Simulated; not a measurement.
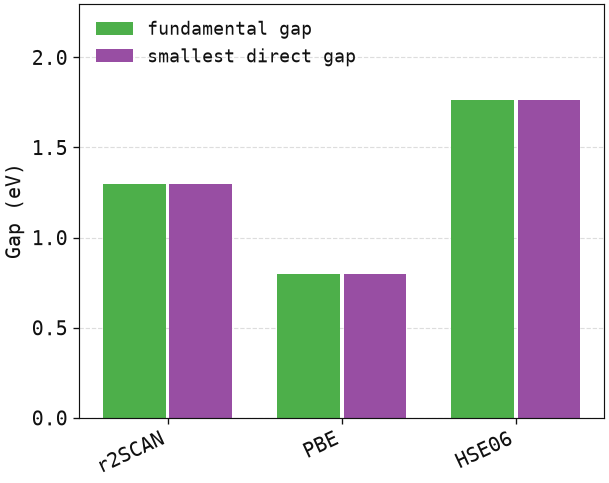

Gaps of CdSe, space group F-43m (No. 216), 2 atoms in the cell, hydrostatic strain −3.9%, at several levels of theory on one cell (plane waves and PAW; edges over the mesh and the special points).

Q: How does the gap depend on the level, and does its kind change?

A: In rising order: PBE 0.80 eV, r2SCAN 1.30 eV and HSE06 1.76 eV. It is direct at every level.

Time and hardware: 3 timed runs behind this (inputs of 2 atoms) took 1.2 to 40 s of wall time each, on 4 threads of Arm Neoverse V1. The hosts were shared, and the program was a development build.
